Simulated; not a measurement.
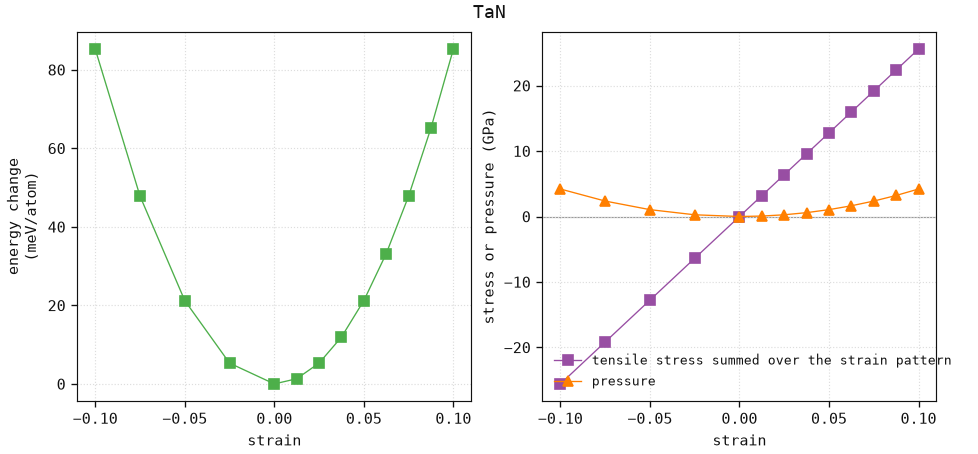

**Figure.** Energy change, tensile stress summed over the strain pattern and pressure against strain for TaN, space group P-6m2 (No. 187).

The points at strain −0.075, −0.025, 0.05 and 0.1 follow from computed ones by symmetry.

The energy rises on both sides of the starting structure, which is therefore the lowest of these points. The energy change is 85.26 meV/atom at strain −0.1000 and 85.26 meV/atom at 0.1000; the lowest computed point is at strain 0.0000 (0.00 meV/atom). The tensile stress summed over the strain pattern rises from −25.6 GPa at strain −0.1000 to 25.6 GPa at 0.1000, and changes sign near 0.000. The pressure goes from 4.202 GPa at strain −0.1000 to 4.202 GPa at 0.1000, not monotonically, with a low of 0.002 GPa at 0.0000. The slope of stress against strain at the start, which at zero pressure is the clamped-ion constant C55, is 256 GPa.

How it was computed, with an electronic-structure code: homogeneous strain of a crystal along one Voigt pattern with engineering shear, fractional coordinates fixed, by plane-wave density functional theory with PAW datasets, free energies less that of the undisturbed cell, pressure positive in compression; scalar-relativistic. Level: PBEsol, no spin polarisation.

```csv
setting,value
wave cutoff,420 eV
k mesh,24×24×20
occupations,Gaussian
smearing width,0.15 eV
k shift,"(0, 0, 0) (mesh steps)"
start,relaxed
strain pattern,"(0, 0, 0, 0, 1, 0) (xx yy zz yz xz xy with engineering shear)"
```

The given structure:
```xyz
2
Lattice="2.9240 0.0000 0.0000 -1.4620 2.5322 0.0000 0.0000 0.0000 2.8707" Properties=species:S:1:pos:R:3 pbc="T T T"
Ta    0.0000    1.6882    1.4354
N     0.0000    0.0000    0.0000
```

Time and hardware: 9 of the runs behind this (PBEsol single point; inputs of 2 atoms) needed 7.2 to 49 s of wall time each (median 34 s), on one thread of Intel Xeon 6975P-C (Granite Rapids). Launch command: `dft run input.yaml --threads 1 --pin off --max-ram 2560MiB --backend cpu --events-out ev --progress --plain --runs-dir out`. The hosts were shared, and the program was a development build.
